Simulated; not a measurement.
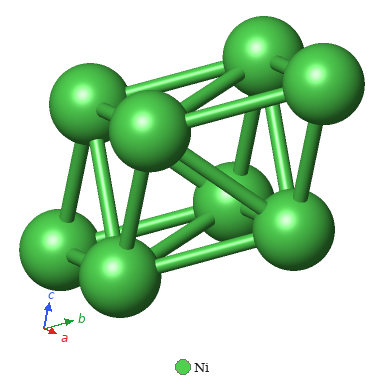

System: Ni, space group Fm-3m (No. 225). The picture shows the cell.

Starting cell:
```
CELL_PARAMETERS angstrom
0.00000 1.73157 1.73157
1.73157 0.00000 1.73157
1.73157 1.73157 0.00000
ATOMIC_POSITIONS crystal
Ni 0.00000 0.00000 0.00000
```

How it was computed, with an electronic-structure code: deformation of a crystal at fixed volume, lengths along the axis scaled against those across it, fractional coordinates fixed, by plane-wave density functional theory with PAW datasets, free energies less that of the undisturbed cell, pressure positive in compression; scalar-relativistic. Level: PBEsol, collinear spin.

- wave cutoff: 420 eV
- k mesh: 32×32×32
- occupations: Gaussian
- smearing width: 0.15 eV
- k shift: (0, 0, 0) (mesh steps)
- start: relaxed
- path: tetragonal
- axis direction: (0, 0, 1) (Cartesian unit vector)

What does the calculation give for the energy change and pressure against relative axial ratio? The relative axial ratio takes the values 0.707, 0.780, 0.850, 1.000, 1.200, 1.300, 1.414.

The energy change is 107 meV/atom at relative axial ratio 0.707 and 483 meV/atom at 1.414; the lowest computed point is at relative axial ratio 1.000 (0 meV/atom), in a single well. The pressure goes from 1.7 GPa at relative axial ratio 0.707 to 15.6 GPa at 1.414, not monotonically, with a low of 0.1 GPa at 1.000.

| axial ratio relative to the start | energy change (meV/atom) | pressure (GPa) |
| --- | --- | --- |
| 0.707 | 107 | 1.7 |
| 0.780 | 90 | 1.7 |
| 0.850 | 52 | 1.2 |
| 1.000 | 0 | 0.1 |
| 1.200 | 122 | 3.4 |
| 1.300 | 263 | 7.7 |
| 1.414 | 483 | 15.6 |

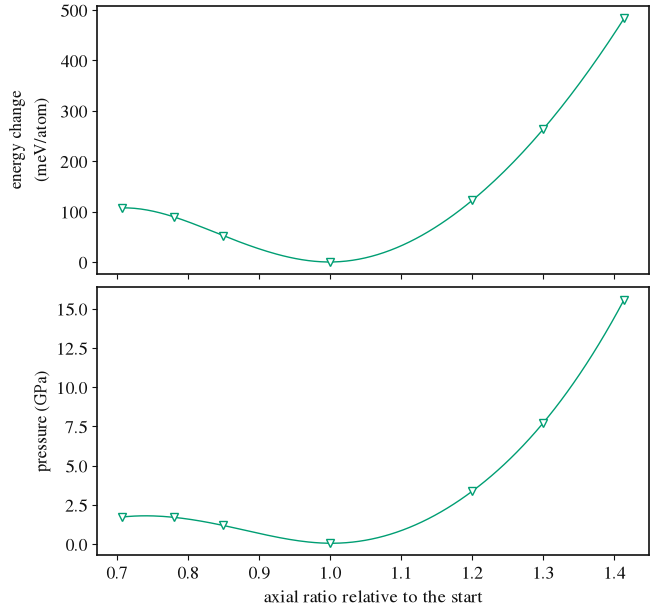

Note: state may not be the lowest.

Timing: 7 of the runs behind this (PBEsol single point) needed 19 to 58 s of wall time each (median 53 s), on one thread of Intel Xeon Platinum 8488C (Sapphire Rapids). Launch command: `dft run input.yaml --threads 1 --pin off --max-ram 2560MiB --backend cpu --events-out ev --progress --plain --runs-dir out`. The hosts were shared, and the program was a development build.
